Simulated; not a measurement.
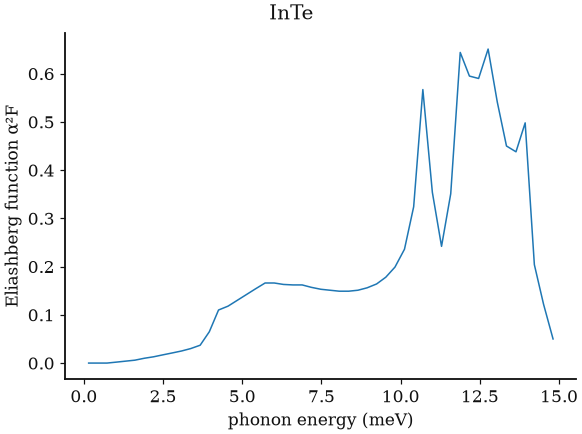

Method: plane-wave density functional theory, PAW datasets, Methfessel-Paxton smearing 0.2 eV: Eliashberg function alpha2F from a displaced supercell, averaged over each step of the axis. Level: PBEsol, no spin polarisation.

PAW set soft_2; wave cutoff 420 eV; k mesh 10×10×10; supercell (2, 2, 2); fine mesh 20×20×20.

The given structure:
```xyz
2
Lattice="0.0000 3.0794 3.0794 3.0794 0.0000 3.0794 3.0794 3.0794 0.0000" Properties=species:S:1:pos:R:3 pbc="T T T"
In    0.0000    0.0000    0.0000
Te    3.0794    3.0794    3.0794
```

Figure. Eliashberg function α²F against phonon energy for InTe, space group Fm-3m (No. 225).

The strongest peak lies near 12.8 meV, with others near 10.7, 11.9 and 13.9 meV; the spectrum ends near 15.0 meV.

Caveats: no spin-orbit coupling, which matters for these elements; not converged in the fine mesh; small supercell, couplings not converged in it.

The PBEsol phonon run behind this took 40 s of wall time on 8 threads of Intel Xeon Platinum 8488C (Sapphire Rapids), with a peak memory of 3.3 GiB. The host was shared with other jobs. The program was a development build.
